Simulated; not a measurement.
## Two runs on InGaP2

System: InGaP2 (R3m, 4 atoms in the cell).
Method of run A: DFT r2SCAN, scalar-relativistic, plane waves, PAW, no spin polarisation.

The structure derives from a Materials Project entry. Text and figures count atoms from 1; the logs count them from 0 in places.

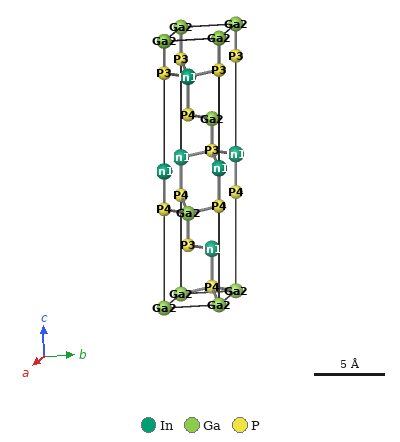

**Figure 1.** The structure (ball-and-stick view of the cell 3 times as large as that of the calculation, set on its symmetry axes, seen slightly off an axis; atoms are numbered from 1 in the order of the input). Near neighbours in the crystal (not all of them lie inside the picture): In has 4 P at 2.42 to 2.80 Å; Ga has 4 P at 2.35 to 2.43 Å; P has 1 Ga at 2.35 Å and 3 In at 2.42 Å; P has 3 Ga at 2.43 Å and 1 In at 2.80 Å.

**Input file, run A**
```yaml
crystal:
  lattice:
    - [2.0068946197, 1.1586811489, 6.5882293306]
    - [-2.0068946197, 1.1586811489, 6.5882293306]
    - [0.0, -2.3173622979, 6.5882293306]
  atoms:
    - { symbol: In, position: [0.4879573522, 0.4879573522, 0.4879573522] }
    - { symbol: Ga, position: [0.0002391301, 0.0002391301, 0.0002391301] }
    - { symbol: P, position: [0.1193019153, 0.1193019153, 0.1193019153] }
    - { symbol: P, position: [0.6298517815, 0.6298517815, 0.6298517815] }
basis:
  ecutwfc: 500
kpoints:
  mp_grid: { grid: [12, 12, 12] }
hamiltonian:
  xc: r2scan
scf:
  occupations: { method: gaussian, width: 0.05 }
output:
  forces: true
  stress: true
  eigenvalues: true
```

Command:
```bash
dft run input.yaml --threads 1 --pin off --max-ram 2560MiB --backend cpu --events-out ev --progress --plain --runs-dir out
```

Hardware: 1 thread of Intel Xeon (Granite Rapids), 32 GiB of memory available, shared host.

**Output, shortened to warnings, some set-up lines, iterations and results (run A)**
```
Basis set: ecut = 500 eV, 2383 PW (Γ), FFT grids on a1−a3, a2−a3, a3, exchange–correlation on 120×120×216 points (64 copies of the dense FFT grid, shifted against one another)
Symmetry: 6 space group operations
k-points: 189 of 1728 (time reversal used)
Initial density: superposition of atomic densities (neutral atoms: chi_scale 0, normalization atom), corrected by the library's trained network
[...]
SCF iter   1: F=—  HF=-10921.766841 eV  |F-HF|=—  |Δ(HF+E_count)|=         —  Δρ=7.53e-3  dr2=3.46e-2  dr2_τ=2.04e-2  ethr=1.77e-3  ⟨swp⟩=6.4  Hψ=21752  notcnv=0
SCF iter   2: F=—  HF=-10921.782785 eV  |F-HF|=—  |Δ(HF+E_count)|=   1.59e-2  Δρ=2.37e-3  dr2=3.18e-3  dr2_τ=1.79e-4  ethr=9.61e-5  ⟨swp⟩=2.7  Hψ=10091  notcnv=0
SCF iter   3: F=—  HF=-10921.782624 eV  |F-HF|=—  |Δ(HF+E_count)|=   1.60e-4  Δρ=1.61e-3  dr2=1.27e-3  dr2_τ=2.45e-5  ethr=8.83e-6  ⟨swp⟩=2.0  Hψ=7239  notcnv=0
SCF iter   4: F=—  HF=-10921.782765 eV  |F-HF|=—  |Δ(HF+E_count)|=   1.41e-4  Δρ=3.03e-4  dr2=9.33e-5  dr2_τ=3.34e-6  ethr=3.52e-6  ⟨swp⟩=2.5  Hψ=7275  notcnv=0
SCF iter   5: F=—  HF=-10921.782782 eV  |F-HF|=—  |Δ(HF+E_count)|=   1.68e-5  Δρ=7.77e-5  dr2=7.16e-6  dr2_τ=3.27e-7  ethr=2.59e-7  ⟨swp⟩=2.0  Hψ=7060  notcnv=0
SCF iter   6: F=—  HF=-10921.782785 eV  |F-HF|=—  |Δ(HF+E_count)|=   3.28e-6  Δρ=1.63e-5  dr2=6.36e-7  dr2_τ=2.54e-8  ethr=1.99e-8  ⟨swp⟩=2.7  Hψ=8245  notcnv=0
SCF iter   7: F=-10921.782785 eV  HF=-10921.782785 eV  |F-HF|=1.48e-8  |Δ(HF+E_count)|=   5.39e-8  Δρ=5.77e-6  dr2=3.64e-8  dr2_τ=2.61e-9  ethr=2.78e-10  ⟨swp⟩=8.5  Hψ=22581  …
SCF 1 converged in 7 iterations: F = -10921.782785 eV  dr2 = 3.64e-8
SCF converged after 7 iterations
Free energy (F): -10921.782785 eV
Harris-Foulkes:  -10921.782785 eV  (|F-HF|=1.48e-8)
Internal energy: -10921.782785 eV  (E = F + TS)
E sigma→0 (E₀):  -10921.782785 eV
Fermi energy:    7.509022 eV
--- Per-component energies (eV) ---
  E_band       = -135.358939
  E_kinetic    = 498.758799
  E_local      = -3669.355058  (includes V_loc(G=0)·N_el)
  E_nonlocal   = 862.366256
  E_hartree    = 1604.315223
  E_xc         = -379.889292
  E_vxc        = -295.946120  (∫ρ·V_xc dr)
  E_paw        = -7341.524937  (= ΣΔE_a)
  E_vpaw       = -756.066288  (= ΣTr[D̂ρ^β])
  E_aug_tail   = -0.000029  (compensation charges beyond the density's cutoff)
  E_vtau       = 16.256526  (kinetic-family band-sum trace: ∫τ·v_τ [+ j·A + Jᵃ·Aᵃ] dr)
  E_ewald      = -2496.584539
  E_core_change = 0.130792  (= ΣΔE_core)
  E_smearing   = -0.000000  (= −TS)
  E_closure    = 0.000000  (closes the sum)
  Σ components = -10921.782785   (vs F -10921.782785, Δ=0.00e0)
--- Forces (eV/Å), atoms counted from 1 ---
  atom   1  In     0.00000000    -0.00000000     1.93996137
  atom   2  Ga     0.00000000     0.00000000    -0.49934179
  atom   3  P     -0.00000000     0.00000000    -0.71857823
  atom   4  P     -0.00000000     0.00000000    -0.72206513
  max |Σ_I F_I| component: 2.38e-5 eV/Å
--- Stress (GPa, compression-positive) ---
        3.105714       0.000000       0.000000
        0.000000       3.105714       0.000000
        0.000000       0.000000      -1.658064
  P = ⅓ Tr σ = 1.5178 GPa (15.178 kbar)
```

For run B the input was changed thus:
```diff
+  ecutrho_ratio: 2
+  max_iter: 60
```

Predict how the results change.

The free energy of run B is 0.8 meV per atom lower, which comes mainly from the change of cutoff or grids; a solver setting shouldn't move a converged energy. The number of SCF iterations is the same.

**Output, shortened to warnings, some set-up lines, iterations and results (run B)**
```
Warning: basis.ecutrho_ratio = 2 (ecutrho = 1000 eV) is below the records' recommended 2000 eV
Basis set: ecut = 500 eV, 2383 PW (Γ), FFT grids on a1−a3, a2−a3, a3, exchange–correlation on 120×120×192 points (64 copies of the dense FFT grid, shifted against one another)
Symmetry: 6 space group operations
k-points: 189 of 1728 (time reversal used)
Initial density: superposition of atomic densities (neutral atoms: chi_scale 0, normalization atom), corrected by the library's trained network
[...]
SCF iter   1: F=—  HF=-10921.769676 eV  |F-HF|=—  |Δ(HF+E_count)|=         —  Δρ=7.53e-3  dr2=3.46e-2  dr2_τ=2.04e-2  ethr=1.77e-3  ⟨swp⟩=6.4  Hψ=21811  notcnv=0
SCF iter   2: F=—  HF=-10921.785510 eV  |F-HF|=—  |Δ(HF+E_count)|=   1.58e-2  Δρ=2.35e-3  dr2=3.14e-3  dr2_τ=8.93e-5  ethr=9.61e-5  ⟨swp⟩=2.6  Hψ=10036  notcnv=0
SCF iter   3: F=—  HF=-10921.785542 eV  |F-HF|=—  |Δ(HF+E_count)|=   3.23e-5  Δρ=1.62e-3  dr2=1.27e-3  dr2_τ=1.79e-6  ethr=8.72e-6  ⟨swp⟩=2.0  Hψ=7242  notcnv=0
SCF iter   4: F=—  HF=-10921.785815 eV  |F-HF|=—  |Δ(HF+E_count)|=   2.73e-4  Δρ=3.20e-4  dr2=1.03e-4  dr2_τ=1.01e-6  ethr=3.53e-6  ⟨swp⟩=2.4  Hψ=7283  notcnv=0
SCF iter   5: F=—  HF=-10921.785843 eV  |F-HF|=—  |Δ(HF+E_count)|=   2.81e-5  Δρ=7.90e-5  dr2=7.31e-6  dr2_τ=5.43e-8  ethr=2.85e-7  ⟨swp⟩=2.0  Hψ=7154  notcnv=0
SCF iter   6: F=—  HF=-10921.785848 eV  |F-HF|=—  |Δ(HF+E_count)|=   5.05e-6  Δρ=1.68e-5  dr2=6.21e-7  dr2_τ=2.06e-8  ethr=2.03e-8  ⟨swp⟩=2.8  Hψ=9004  notcnv=0
SCF iter   7: F=-10921.785848 eV  HF=-10921.785848 eV  |F-HF|=1.09e-8  |Δ(HF+E_count)|=   8.96e-8  Δρ=5.30e-6  dr2=3.30e-8  dr2_τ=5.14e-10  ethr=2.78e-10  ⟨swp⟩=8.7  Hψ=22642 …
SCF 1 converged in 7 iterations: F = -10921.785848 eV  dr2 = 3.30e-8
SCF converged after 7 iterations
Free energy (F): -10921.785848 eV
Harris-Foulkes:  -10921.785848 eV  (|F-HF|=1.09e-8)
Internal energy: -10921.785848 eV  (E = F + TS)
E sigma→0 (E₀):  -10921.785848 eV
Fermi energy:    7.508978 eV
--- Per-component energies (eV) ---
  E_band       = -135.369917
  E_kinetic    = 498.770726
  E_local      = -3669.340964  (includes V_loc(G=0)·N_el)
  E_nonlocal   = 862.365653
  E_hartree    = 1604.320777
  E_xc         = -379.891835
  E_vxc        = -295.951576  (∫ρ·V_xc dr)
  E_paw        = -7341.530494  (= ΣΔE_a)
  E_vpaw       = -756.082462  (= ΣTr[D̂ρ^β])
  E_aug_tail   = -0.025964  (compensation charges beyond the density's cutoff)
  E_vtau       = 16.257390  (kinetic-family band-sum trace: ∫τ·v_τ [+ j·A + Jᵃ·Aᵃ] dr)
  E_ewald      = -2496.584539
  E_core_change = 0.130792  (= ΣΔE_core)
  E_smearing   = -0.000000  (= −TS)
  E_closure    = 0.000000  (closes the sum)
  Σ components = -10921.785848   (vs F -10921.785848, Δ=0.00e0)
--- Forces (eV/Å), atoms counted from 1 ---
  atom   1  In     0.00000000    -0.00000000     1.93996457
  atom   2  Ga     0.00000000     0.00000000    -0.49941791
  atom   3  P     -0.00000000     0.00000000    -0.71845309
  atom   4  P     -0.00000000     0.00000000    -0.72212029
  max |Σ_I F_I| component: 2.67e-5 eV/Å
--- Stress (GPa, compression-positive) ---
        3.146676       0.000000       0.000000
        0.000000       3.146676       0.000000
        0.000000       0.000000      -1.615224
  P = ⅓ Tr σ = 1.5594 GPa (15.594 kbar)
settings of this run that can trade accuracy for cost: basis.ecutrho_ratio < 4. Do not mix this run's numbers with those of runs without the same settings; the input reference describes each key
```

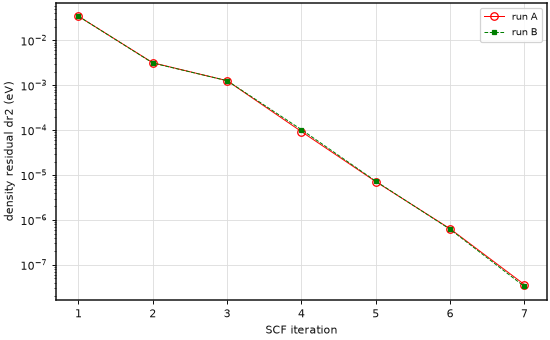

**Figure 2.** Convergence of the two runs: density residual dr2 against the SCF iteration. Run A takes 7 iterations in all, and run B takes 7.

**The two runs side by side**

| quantity | run A | run B |
| --- | --- | --- |
| outcome | converged | converged |
| free energy per atom (eV) | −2730.4457 | −2730.4465 |
| gap on the mesh (eV) | 1.22 | 1.22 |
| pressure (GPa) | 1.52 | 1.56 |
| largest force (eV/Å) | 1.940 | 1.940 |
| SCF iterations | 7 | 7 |
| irreducible k-points | 189 | 189 |
| plane waves at Γ | 2383 | 2383 |
| wall time (shared host) | 35 s | 34 s |

For run B: This input holds a deliberate fault: a density cutoff below the usual four times the waves' (`basis.ecutrho_ratio`). It hardly changed the energy here: the run converged to that of the sound run within 1 meV per atom. Warnings: the cutoff is below the recommended one.
